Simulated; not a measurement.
# Geometry relaxation, with input and output: AlRu

The run: geometry relaxation of AlRu (Pm-3m, 2 atoms in the cell). Method and program: DFT PBE, scalar-relativistic, plane waves, PAW, no spin polarisation.

The structure comes from a database or a generator, so it may or may not be a known phase. Figures and captions count atoms from 1; the log counts them from 0 in places.

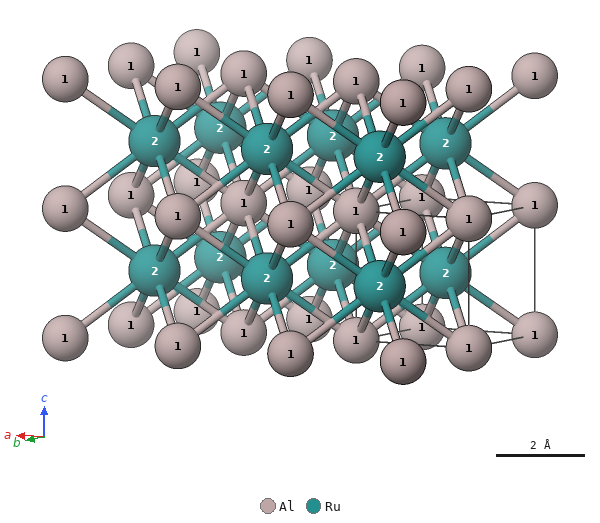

The input geometry (ball-and-stick view of the cell of the calculation, repeated 3 × 2 × 2, seen at an oblique angle; atoms are numbered from 1 in the order of the input). Near neighbours in the crystal (not all of them lie inside the picture): Al has 8 Ru at 2.59 Å; Ru has 8 Al at 2.59 Å.

## Summary

- outcome: converged
- space group (tolerance 0.01 Å): Pm-3m (221)
- electrons treated: 19
- free energy: −6417.4732 eV
- Fermi energy: 15.873 eV
- gap on the k-point mesh: none (metallic)
- pressure: −0.01 GPa
- final volume: 27.10 Å³
- largest force (length of the vector) at the end: under 0.001 eV/Å
- final cell: a = 3.004 Å, b = 3.004 Å, c = 3.004 Å, α = 90.00°, β = 90.00°, γ = 90.00°
- hardware: 1 thread of Intel Xeon @ 2.50GHz (Skylake/Cascade Lake), 128 GiB of memory available, shared host
- wall time: 21 s
- peak memory: 0.44 GiB

## Input
```yaml
crystal:
  lattice:
    - [2.99160004, 0.0, 0.0]
    - [0.0, 2.99160004, 0.0]
    - [0.0, 0.0, 2.99160004]
  atoms:
    - { symbol: Al, position: [0.0, 0.0, 0.0] }
    - { symbol: Ru, position: [0.5, 0.5, 0.5] }
basis:
  ecutwfc: 420
kpoints:
  mp_grid: { grid: [18, 18, 18] }
hamiltonian:
  xc: pbe
scf:
  occupations: { method: gaussian, width: 0.1 }
output:
  forces: true
  stress: true
  eigenvalues: true
  write_density: true
  write_potential: true
  elf: true
  volumetric_format: npy
relax:
  adjacent_minimum: "off"
  f_tol: 0.01
  max_steps: 80
  cell: { stress_tol: 0.05 }
```

Launch command:
```bash
dft run input.yaml --threads 1 --pin off --max-ram 2560MiB --backend cpu --events-out ev --progress --plain --runs-dir out
```

## Output
```
Engine: dft, x86_64-unknown-linux-gnu
Pseudopotentials: kind: paw
Pseudopotential: Al, paw, valence charge 3, recommended cutoff 420 eV (normal), Al.paw
Pseudopotential: Ru, paw, valence charge 16, recommended cutoff 420 eV (normal), Ru.paw
Functional definition: PBE
  parameter kappa = 0.804
  parameter beta = 0.06672455060314922
  exchange = pbe_x(kappa = kappa, mu = beta*pi^2/3)
  correlation = pbe_c(beta = beta)
Crystal: 2 atoms, lattice volume = 26.774 Å³
Basis set: ecut = 420 eV, 485 PW (Γ), exchange–correlation on 40×40×40 points (8 copies of the dense FFT grid, shifted against one another)
Bands: 14, of which v1, the nominal top of the filled ones, is band 10 counted from 1 (9 counted from 0)
Symmetry: 48 space group operations
Space group: Pm-3m (ITA 221), of the structure as read, at distance tolerance 3.0e-5 Å
k-points: 220 of 5832
Non-local potential: Al, projectors of the file, l = 0: 2, l = 1: 2, l = 2: 1
Non-local potential: Ru, projectors of the file, l = 0: 3, l = 1: 2, l = 2: 2, l = 3: 1
PAW form: soft (Blöchl's): semilocal exchange-correlation on the pseudo side does not see the compensation charge
PAW one-centre angular grid: Al, 110 points (default); XC on 64 Gauss nodes
PAW one-centre angular grid: Ru, 590 points (default); XC on 64 Gauss nodes
Initial density: superposition of atomic densities (neutral atoms: chi_scale 0, normalization atom), corrected by the library's trained network
Initial wavefunctions: pseudopotential atomic-orbital guess
Functional: x = pbe(κ = 0.804, μ = 0.2195149727645171), c = pbe(β = 0.06672455060314922)
SCF iter   1: F=—  HF=-6417.471724 eV  |F-HF|=—  |Δ(HF+E_count)|=         —  Δρ=3.78e-3  dr2=4.05e-3  ethr=1.77e-3  ⟨swp⟩=5.0  Hψ=16232  notcnv=0
preconditioner: auto → none  [metal: Δε(μ)=0.007 eV  Ē_g=8.869 eV  σ=0.100 eV  W_gap=0.04  n_scr=6 (ndim 8)  ℏωp=23.8 eV  f_vac=0.000  D(μ)=1.45/eV (n_scr^D=18)  sad-step TF]
SCF iter   2: F=—  HF=-6417.471100 eV  |F-HF|=—  |Δ(HF+E_count)|=   6.24e-4  Δρ=2.29e-3  dr2=1.72e-3  ethr=2.13e-5  ⟨swp⟩=2.0  Hψ=5100  notcnv=0
SCF iter   3: F=—  HF=-6417.470764 eV  |F-HF|=—  |Δ(HF+E_count)|=   3.35e-4  Δρ=3.08e-4  dr2=1.98e-5  ethr=9.03e-6  ⟨swp⟩=2.0  Hψ=3868  notcnv=0
SCF iter   4: F=—  HF=-6417.470657 eV  |F-HF|=—  |Δ(HF+E_count)|=   1.07e-4  Δρ=9.50e-5  dr2=1.32e-6  ethr=1.04e-7  ⟨swp⟩=2.1  Hψ=4057  notcnv=0
iter 5 did not close the SCF: its close was put off for the readings that it lacked (scf_convergence_deferred on its scf_iter line)
SCF iter   5: F=-6417.470657 eV  HF=-6417.470657 eV  |F-HF|=5.75e-9  |Δ(HF+E_count)|=   7.42e-8  Δρ=1.26e-5  dr2=1.24e-8  ethr=6.97e-9  ⟨swp⟩=2.2  Hψ=4881  notcnv=0
SCF iter   6: F=-6417.470657 eV  HF=-6417.470657 eV  |F-HF|=7.00e-11  |Δ(HF+E_count)|=   2.34e-9  Δρ=2.43e-6  dr2=3.28e-10  ethr=6.54e-11  ⟨swp⟩=5.1  Hψ=15654  notcnv=0
SCF 1 converged in 6 iterations: F = -6417.470657 eV  dr2 = 3.28e-10
  greatest PAW one-centre occupation: 0.998 electrons in one spin orbital (limit 2), on the Ru atom at site 1 (counted from 0), in its partial waves of l = 0
relax step   1: F+E_penalty+E_count = -6417.47065672 eV  Δ(F+E_penalty+E_count) = +0.000e0 eV  max|allowed force component| = 6.048e-30 eV/Å  Δτ_max = 0.0000 Å  P = +2.528 GPa  Ω = 26.774 Å³  (6 SCF iters, dr2 threshold 1.00e-7 eV, accepted)
Crystal: 2 atoms, lattice volume = 27.176 Å³
Basis set: ecut = 420 eV, 515 PW (Γ), exchange–correlation on 40×40×40 points (8 copies of the dense FFT grid, shifted against one another)
Initial density: handed on by an earlier stage of this run
Initial wavefunctions: those handed on with the density
iter 1 solved again at ethr=6.11e-6 eV; its pass at ethr=3.10e-3 eV (dr2=1.16e-3 eV) is discarded
SCF iter   1: F=—  HF=-6417.473318 eV  |F-HF|=—  |Δ(HF+E_count)|=         —  Δρ=1.78e-3  dr2=1.22e-3  ethr=6.11e-6  ⟨swp⟩=1.9  Hψ=19177  notcnv=0
preconditioner: auto → none  [metal: Δε(μ)=0.008 eV  Ē_g=8.756 eV  σ=0.100 eV  W_gap=0.05  n_scr=6 (ndim 8)  ℏωp=23.6 eV  f_vac=0.000  D(μ)=1.51/eV (n_scr^D=18)]
SCF iter   2: F=—  HF=-6417.473061 eV  |F-HF|=—  |Δ(HF+E_count)|=   2.57e-4  Δρ=6.12e-4  dr2=1.24e-4  ethr=6.11e-6  ⟨swp⟩=1.4  Hψ=3495  notcnv=0
SCF iter   3: F=—  HF=-6417.472888 eV  |F-HF|=—  |Δ(HF+E_count)|=   1.73e-4  Δρ=1.12e-4  dr2=3.62e-6  ethr=6.55e-7  ⟨swp⟩=1.8  Hψ=3773  notcnv=0
iter 4 did not close the SCF: its close was put off for the readings that it lacked (scf_convergence_deferred on its scf_iter line)
SCF iter   4: F=-6417.472888 eV  HF=-6417.472888 eV  |F-HF|=1.39e-8  |Δ(HF+E_count)|=   6.06e-7  Δρ=1.32e-5  dr2=9.83e-9  ethr=1.90e-8  ⟨swp⟩=2.2  Hψ=4054  notcnv=0
iter 5 did not close the SCF: its close was put off for the readings that it lacked (scf_convergence_deferred on its scf_iter line)
SCF iter   5: F=-6417.472888 eV  HF=-6417.472888 eV  |F-HF|=2.87e-10  |Δ(HF+E_count)|=   1.66e-8  Δρ=1.24e-6  dr2=3.43e-10  ethr=5.17e-11  ⟨swp⟩=2.1  Hψ=4866  notcnv=0
SCF iter   6: F=-6417.472888 eV  HF=-6417.472888 eV  |F-HF|=0.00e0  |Δ(HF+E_count)|=  5.28e-11  Δρ=2.51e-7  dr2=3.49e-12  ethr=1.80e-12  ⟨swp⟩=4.1  Hψ=13528  notcnv=0
SCF 2 converged in 6 iterations: F = -6417.472888 eV  dr2 = 3.49e-12
relax step   2: F+E_penalty+E_count = -6417.47288761 eV  Δ(F+E_penalty+E_count) = -2.231e-3 eV  max|allowed force component| = 3.303e-30 eV/Å  Δτ_max = 0.0000 Å  P = -0.575 GPa  Ω = 27.176 Å³  energy of the carried Pulay correction = -1.700e-4 eV  (6 SCF iters, dr2 threshold 2.00e-7 eV, accepted)
Crystal: 2 atoms, lattice volume = 27.101 Å³
iter 1 solved again at ethr=2.43e-7 eV; its pass at ethr=3.10e-3 eV (dr2=4.61e-5 eV) is discarded
SCF iter   1: F=—  HF=-6417.473201 eV  |F-HF|=—  |Δ(HF+E_count)|=         —  Δρ=3.41e-4  dr2=4.48e-5  ethr=2.43e-7  ⟨swp⟩=2.0  Hψ=16718  notcnv=0
preconditioner: auto → none  [metal: Δε(μ)=0.011 eV  Ē_g=8.769 eV  σ=0.100 eV  W_gap=0.06  n_scr=6 (ndim 8)  ℏωp=23.7 eV  f_vac=0.000  D(μ)=1.49/eV (n_scr^D=18)]
SCF iter   2: F=—  HF=-6417.473059 eV  |F-HF|=—  |Δ(HF+E_count)|=   1.42e-4  Δρ=1.10e-4  dr2=3.89e-6  ethr=2.36e-7  ⟨swp⟩=1.6  Hψ=3586  notcnv=0
iter 3 did not close the SCF: its close was put off for the readings that it lacked (scf_convergence_deferred on its scf_iter line)
SCF iter   3: F=-6417.473058 eV  HF=-6417.473058 eV  |F-HF|=1.06e-7  |Δ(HF+E_count)|=   1.05e-6  Δρ=2.26e-5  dr2=1.46e-7  ethr=2.05e-8  ⟨swp⟩=1.7  Hψ=3691  notcnv=0
iter 4 did not close the SCF: its close was put off for the readings that it lacked (scf_convergence_deferred on its scf_iter line)
SCF iter   4: F=-6417.473058 eV  HF=-6417.473058 eV  |F-HF|=4.84e-10  |Δ(HF+E_count)|=   2.86e-8  Δρ=2.50e-6  dr2=3.93e-10  ethr=7.67e-10  ⟨swp⟩=2.2  Hψ=4049  notcnv=0
iter 5 did not close the SCF: its close was put off for the readings that it lacked (scf_convergence_deferred on its scf_iter line)
SCF iter   5: F=-6417.473058 eV  HF=-6417.473058 eV  |F-HF|=3.64e-12  |Δ(HF+E_count)|=  4.95e-10  Δρ=2.62e-7  dr2=7.07e-12  ethr=2.07e-12  ⟨swp⟩=2.1  Hψ=4876  notcnv=0
SCF iter   6: F=-6417.473058 eV  HF=-6417.473058 eV  |F-HF|=9.09e-13  |Δ(HF+E_count)|=    0.00e0  Δρ=4.47e-8  dr2=1.64e-13  ethr=1.00e-12  ⟨swp⟩=3.9  Hψ=11690  notcnv=0
SCF 3 converged in 6 iterations: F = -6417.473058 eV  dr2 = 1.64e-13
relax step   3: F+E_penalty+E_count = -6417.47305784 eV  Δ(F+E_penalty+E_count) = -1.702e-4 eV  max|allowed force component| = 5.259e-30 eV/Å  Δτ_max = 0.0000 Å  P = -0.012 GPa  Ω = 27.101 Å³  energy of the carried Pulay correction = -1.383e-4 eV  (6 SCF iters, dr2 threshold 2.00e-7 eV, accepted)
Basis set: ecut = 420 eV, 515 PW (Γ), exchange–correlation on 48×48×48 points (8 copies of the dense FFT grid, shifted against one another)
Initial wavefunctions: pseudopotential atomic-orbital guess (no wavefunctions were taken with the density)
iter 1 solved again at ethr=8.13e-9 eV; its pass at ethr=3.10e-3 eV (dr2=1.54e-6 eV) is discarded
SCF iter   1: F=—  HF=-6417.473215 eV  |F-HF|=—  |Δ(HF+E_count)|=         —  Δρ=2.69e-5  dr2=3.12e-8  ethr=8.13e-9  ⟨swp⟩=3.0  Hψ=24478  notcnv=0
preconditioner: auto → none  [metal: Δε(μ)=0.010 eV  Ē_g=8.770 eV  σ=0.100 eV  W_gap=0.06  n_scr=6 (ndim 8)  ℏωp=23.7 eV  f_vac=0.000  D(μ)=1.49/eV (n_scr^D=18)]
SCF iter   2: F=—  HF=-6417.473195 eV  |F-HF|=—  |Δ(HF+E_count)|=   2.04e-5  Δρ=1.28e-5  dr2=5.63e-9  ethr=1.64e-10  ⟨swp⟩=2.1  Hψ=4967  notcnv=0
SCF iter   3: F=—  HF=-6417.473195 eV  |F-HF|=—  |Δ(HF+E_count)|=   1.49e-8  Δρ=2.41e-6  dr2=2.09e-10  ethr=2.96e-11  ⟨swp⟩=2.2  Hψ=5104  notcnv=0
iter 4 did not close the SCF: its close was put off for the readings that it lacked (scf_convergence_deferred on its scf_iter line)
SCF iter   4: F=-6417.473195 eV  HF=-6417.473195 eV  |F-HF|=5.46e-12  |Δ(HF+E_count)|=  7.06e-10  Δρ=2.63e-7  dr2=7.30e-12  ethr=1.10e-12  ⟨swp⟩=2.2  Hψ=5049  notcnv=0
iter 5 did not close the SCF: its close was put off for the readings that it lacked (scf_convergence_deferred on its scf_iter line)
SCF iter   5: F=-6417.473195 eV  HF=-6417.473195 eV  |F-HF|=0.00e0  |Δ(HF+E_count)|=  7.28e-12  Δρ=1.94e-8  dr2=4.90e-14  ethr=1.00e-12  ⟨swp⟩=1.0  Hψ=3080  notcnv=0
iter 6 did not close the SCF: its close was put off for the readings that it lacked (scf_convergence_deferred on its scf_iter line)
SCF iter   6: F=-6417.473195 eV  HF=-6417.473195 eV  |F-HF|=0.00e0  |Δ(HF+E_count)|=    0.00e0  Δρ=3.40e-9  dr2=2.57e-15  ethr=1.00e-12  ⟨swp⟩=1.0  Hψ=3080  notcnv=0
iter 7 did not close the SCF: its close was put off for the readings that it lacked (scf_convergence_deferred on its scf_iter line)
SCF iter   7: F=-6417.473195 eV  HF=-6417.473195 eV  |F-HF|=0.00e0  |Δ(HF+E_count)|=  1.82e-12  Δρ=7.46e-10  dr2=1.93e-16  ethr=1.00e-12  ⟨swp⟩=1.0  Hψ=3080  notcnv=0
SCF iter   8: F=-6417.473195 eV  HF=-6417.473195 eV  |F-HF|=0.00e0  |Δ(HF+E_count)|=  1.82e-12  Δρ=1.61e-10  dr2=8.53e-18  ethr=1.00e-12  ⟨swp⟩=2.0  Hψ=8324  notcnv=0
SCF 4 converged in 8 iterations: F = -6417.473195 eV  dr2 = 8.53e-18
relax step   4: F+E_penalty+E_count = -6417.47319460 eV  Δ(F+E_penalty+E_count) = -1.368e-4 eV  max|allowed force component| = 1.254e-29 eV/Å  Δτ_max = 0.0000 Å  P = -0.011 GPa  Ω = 27.101 Å³  stress off target by 1.08e-2 GPa  SCF on the basis re-selected at this cell (its energy is not comparable with the rows above)  (8 SCF iters)
```

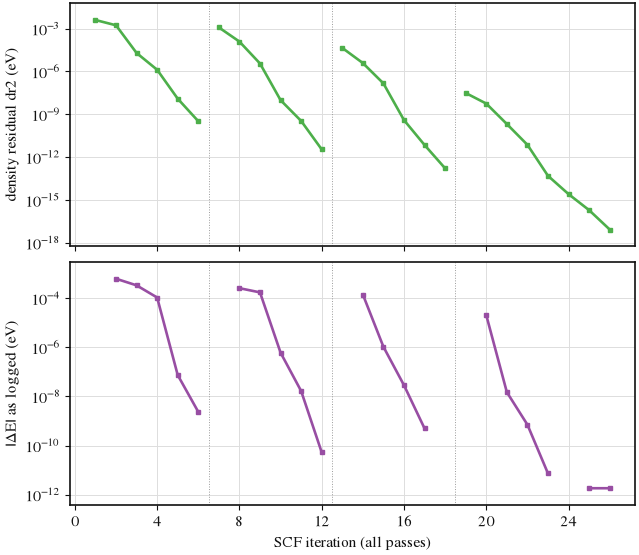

Convergence of the self-consistent field: density residual dr2 and size of the energy change against the SCF iteration. The dotted lines part the SCF passes of the relaxation: geometry steps, rejected trials and re-solves on a re-selected basis. The passes take 6, 6, 6 and 8 iterations.

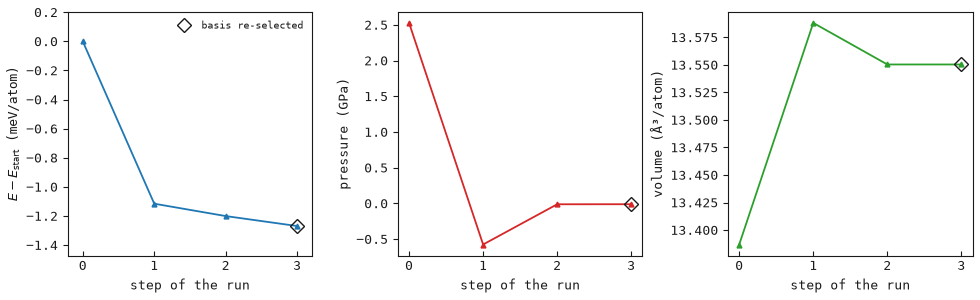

Progress of the relaxation, step by step (the first geometry is step 0 here and step 1 in the log). No atom moves by more than 0.005 Å relative to the cell. Over 2 geometry steps the energy falls by 1.2 meV per atom. All forces vanish by symmetry, so only the cell relaxes. The pressure goes from 2.53 to −0.01 GPa. A last SCF at the same geometry on a re-selected plane-wave basis shifts the energy by −0.1 meV per atom.

```
basis re-selected at this cell: Δ(F+E_penalty+E_count) = -1.368e-4 eV, ΔP = +0.001 GPa vs the last step (what re-selecting the basis moved, of the pressure what is left beyond the Pulay correction that the steps carried, after the strain that the cell walked since its last selection, with what the two solves' SCF thresholds leave and, on support functions, any second-order correction that the steps lacked; it is no measure of the basis error at this ecutwfc). The dense FFT grid was sized anew with the basis: this SCF ran on 24×24×24 points, the steps before it on 20×20×20, so part of this shift can come from that change (see relax.cell in the input reference). This SCF's stress stands 1.08e-2 GPa from its target on what of the cell is left free (relax.cell.stress_tol is 5.00e-2 GPa) and its largest allowed force component is 1.25e-29 eV/Å (relax.f_tol is 1.00e-2 eV/Å): within both
SCF converged after 8 iterations
Free energy (F): -6417.473195 eV
Harris-Foulkes:  -6417.473195 eV  (|F-HF|=0.00e0)
Internal energy: -6417.465725 eV  (E = F + TS)
E sigma→0 (E₀):  -6417.469460 eV
Entropy (-TS):   -0.007469 eV (-3.735 meV/atom)
Fermi energy:    15.872844 eV
--- Per-component energies (eV) ---
  E_band       = -123.901977
  E_kinetic    = 542.619407
  E_local      = -1809.561011  (includes V_loc(G=0)·N_el)
  E_nonlocal   = 354.535936
  E_hartree    = 642.864695
  E_xc         = -231.992241
  E_vxc        = -270.415991  (∫ρ·V_xc dr)
  E_paw        = -3929.162507  (= ΣΔE_a)
  E_vpaw       = -226.809539  (= ΣTr[D̂ρ^β])
  E_aug_tail   = -0.000170  (compensation charges beyond the density's cutoff)
  E_ewald      = -1986.769836
  E_smearing   = -0.007469  (= −TS)
  E_closure    = -0.000000  (closes the sum)
  Σ components = -6417.473195   (vs F -6417.473195, Δ=0.00e0)
--- Forces (eV/Å), atoms counted from 1 ---
  atom   1  Al     0.00000000     0.00000000    -0.00000000
  atom   2  Ru     0.00000000     0.00000000     0.00000000
  max |Σ_I F_I| component: 2.54e-29 eV/Å
--- Stress (GPa, compression-positive) ---
       -0.010756      -0.000000       0.000000
       -0.000000      -0.010756       0.000000
        0.000000       0.000000      -0.010756
  P = ⅓ Tr σ = -0.0108 GPa (-0.108 kbar)
--- Band table (eV; the first three rows and the last of 220) ---
  k-point 0: bands = ["-55.9157", "-25.8676", "-25.8676", "-25.8676", "6.2910", "12.3777", "12.3777", "16.0514", "16.0514", "16.0514", "21.9038", "21.9038", "21.9038", "26.7394"]
  k-point 1: bands = ["-55.9153", "-25.8737", "-25.8671", "-25.8671", "6.3496", "12.3983", "12.3983", "15.9770", "15.9770", "16.0586", "21.5988", "22.0231", "22.0231", "26.6076"]
  k-point 2: bands = ["-55.9140", "-25.8912", "-25.8656", "-25.8656", "6.5239", "12.4501", "12.4586", "15.7755", "15.7755", "16.0794", "20.8785", "22.3589", "22.3589", "26.2447"]
  k-point 219: bands = ["-55.8723", "-26.0207", "-26.0207", "-26.0207", "11.3181", "11.3181", "11.3181", "17.4741", "17.4741", "18.3896", "19.9818", "19.9818", "19.9818", "24.3002"]
--- Relaxed structure (3 steps of the walk, 3 accepted, 1 SCFs on fresh bases) ---
  F+E_penalty+E_count = -6417.47319460 eV   max|allowed force component| = 1.254e-29 eV/Å   (the final SCF, on the basis selected at the relaxed cell)
  cell:  # Å, volume = 27.1008 Å³
    - [3.003727306638494, 1.705250471592865e-35, 0.0]
    - [1.705250471592865e-35, 3.003727306638494, 0.0]
    - [0.0, 1.6049416203226965e-35, 3.003727306638494]
  atoms:
    - { symbol: Al, position: [-6.706033555951314e-37, 1.6765083889687685e-37, -1.5247754972477361e-49] }
    - { symbol: Ru, position: [0.5, 0.5, 0.5] }
```

## Trajectory as extended XYZ (Å, eV, eV/Å), 4 frames, from step=1 to step=4
```
2
Lattice="2.9916 0.0000 0.0000 0.0000 2.9916 0.0000 0.0000 0.0000 2.9916" Properties=species:S:1:pos:R:3:forces:R:3 step=1 energy=-6417.47066 pressure_GPa=2.53
Al    0.0000    0.0000    0.0000    0.0000   0.0000   0.0000
Ru    1.4958    1.4958    1.4958    0.0000   0.0000   0.0000
2
Lattice="3.0065 0.0000 0.0000 0.0000 3.0065 0.0000 0.0000 0.0000 3.0065" Properties=species:S:1:pos:R:3:forces:R:3 step=2 energy=-6417.47289 pressure_GPa=-0.58
Al    0.0000    0.0000    0.0000    0.0000   0.0000   0.0000
Ru    1.5033    1.5033    1.5033    0.0000   0.0000   0.0000
2
Lattice="3.0037 0.0000 0.0000 0.0000 3.0037 0.0000 0.0000 0.0000 3.0037" Properties=species:S:1:pos:R:3:forces:R:3 step=3 energy=-6417.47306 pressure_GPa=-0.01
Al    0.0000    0.0000    0.0000    0.0000   0.0000   0.0000
Ru    1.5019    1.5019    1.5019    0.0000   0.0000   0.0000
2
Lattice="3.0037 0.0000 0.0000 0.0000 3.0037 0.0000 0.0000 0.0000 3.0037" Properties=species:S:1:pos:R:3:forces:R:3 step=4 energy=-6417.47319 pressure_GPa=-0.01
Al    0.0000    0.0000    0.0000    0.0000   0.0000   0.0000
Ru    1.5019    1.5019    1.5019    0.0000   0.0000   0.0000
```

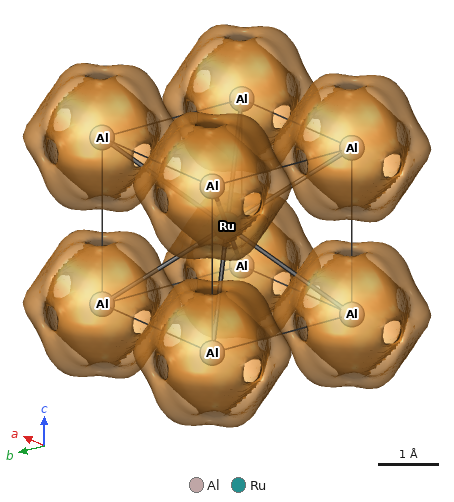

Isosurface of the electron localisation function at 0.45 (orange), seen at an oblique angle. Only the valence region is drawn (cores and ρ < 0.01 e/Å³ removed). Sticks mark near contacts. The outline is the cell set on symmetry axes. Values along some short contacts: Al–Ru (2.60 Å): the ELF is about 0.40 at the midpoint; no shared electron pair. The fields are those of the smooth PAW valence density.

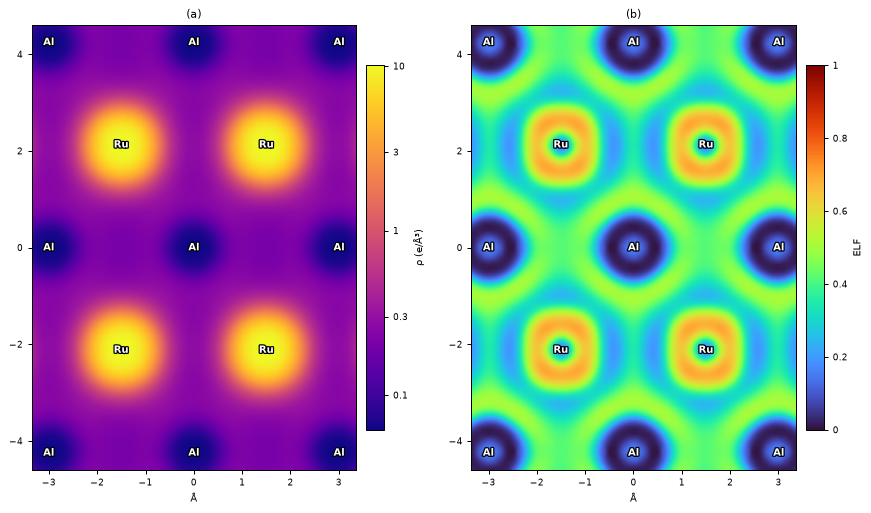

(a) valence electron density; (b) ELF on the (11̄0) plane of the conventional cell. Atoms in the plane: Al and Ru. Al–Ru (2.60 Å): the density is about 0.35 e/Å³ at the midpoint; the ELF is about 0.40 at the midpoint; no shared electron pair. Away from the nuclei the density in this plane falls to 0.2 e/Å³ at its lowest. The strong features right at Ru lie inside the PAW spheres (semicore, d or f shells) and say nothing about bonding.
